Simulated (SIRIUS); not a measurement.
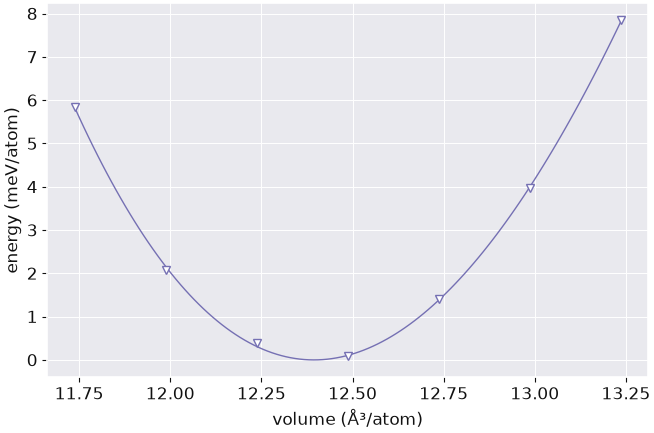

The figure shows the energy against volume.

Calculation (SIRIUS 7.12.0): all-electron LAPW DFT, no spin polarisation; energies at scaled volumes of the given cell, shape and fractions fixed, counted from the fit's minimum, third-order Birch-Murnaghan fit. Level: PBEsol.

Q: For which of these solids was it computed?
A. TiRh, P4/mmm (No. 123)
B. NaF, Fm-3m (No. 225)
C. LiBr, Fm-3m (No. 225)
D. As, Pm-3m (No. 221)

A: B, NaF: energy from 0.09 meV/atom to 7.84 meV/atom, V0 12.39 Å³/atom, B0 49 GPa. The others give: LiBr, energy from 0.18 meV/atom to 19.39 meV/atom, V0 19.78 Å³/atom, B0 28.8 GPa; As, energy from 0.08 meV/atom to 30.46 meV/atom, V0 19.41 Å³/atom, B0 90.6 GPa; TiRh, energy from 0.30 meV/atom to 76.23 meV/atom, V0 14.44 Å³/atom, B0 209 GPa.

For TiRh, limits of the calculation: the atomic fractions, and in a volume scan the shape, are frozen while scaling, which makes layered, chain and framework solids too stiff.

Time and hardware: 4 timed runs behind this (PBEsol equation of state) took 1.9 to 9.6 min of wall time each, on one thread of various Arm Neoverse and Intel Xeon processors. The hosts were shared with other jobs, which can slow a run.
